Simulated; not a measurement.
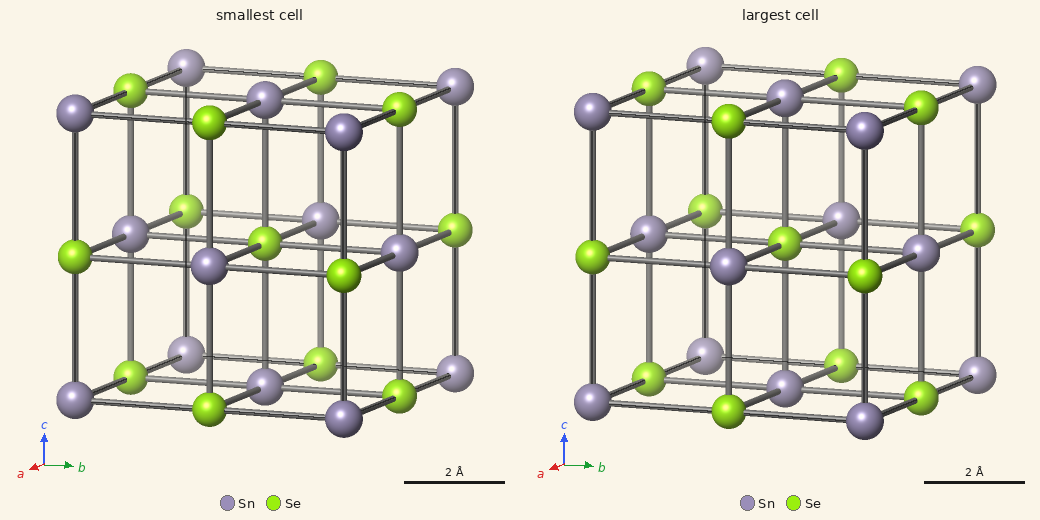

SnSe, rock salt (NaCl type), space group Fm-3m (No. 225), relaxed (cell and atoms, zero pressure) with four choices of dispersion term on top of PBEsol; the smallest and the largest of the relaxed conventional cells are drawn to one scale (sticks follow a distance rule). The start was a structure as deposited in the Crystallography Open Database. Other forms of this composition are known.

Alike in all runs: unnamed code; functional PBEsol; potentials built-in PAW; cutoff 420 eV; k mesh 8 × 8 × 8 on the run's cell of 2 atoms; occupations fermi-dirac, width 0.05 eV; no spin polarisation; no spin-orbit coupling.

| level | volume (Å³/atom) | a (Å) | gap (eV) |
| --- | --- | --- | --- |
| D4 | 25.65 | 5.898 | 0.76 |
| D3(BJ)-ATM | 25.41 | 5.880 | 0.75 |
| D3(BJ) | ? | ? | ? |
| none | 26.27 | 5.946 | 0.75 |

**What does D3(BJ) give?**

Volume 25.31 Å³/atom; a 5.872 Å; gap 0.74 eV. That is the smallest volume of all.

**Order the levels by the relaxed volume, smallest first.**

D3(BJ) (25.31 Å³/atom), D3(BJ)-ATM (25.41 Å³/atom), D4 (25.65 Å³/atom), none (26.27 Å³/atom). Rows within a few tenths of a per cent can't be told apart.

Gaps are the least found on the k-mesh, which can miss the band edges.

Caveat: the plane-wave basis is chosen anew once the cell has moved, so the energies of steps on either side of that aren't comparable; semilocal functionals give gaps below the measured ones.

Time and hardware: 4 timed runs behind this (inputs of 2 atoms) needed 6.3 to 7.1 s of wall time each, on one thread of Intel Xeon at 2.3 GHz. Among them: PBEsol cell relaxation, 6.3 s; PBEsol+D3(BJ) cell relaxation, 6.5 s; PBEsol+D4 cell relaxation, 7 s. Each time covers all that its run computed. The hosts were shared, and the program was a development build.
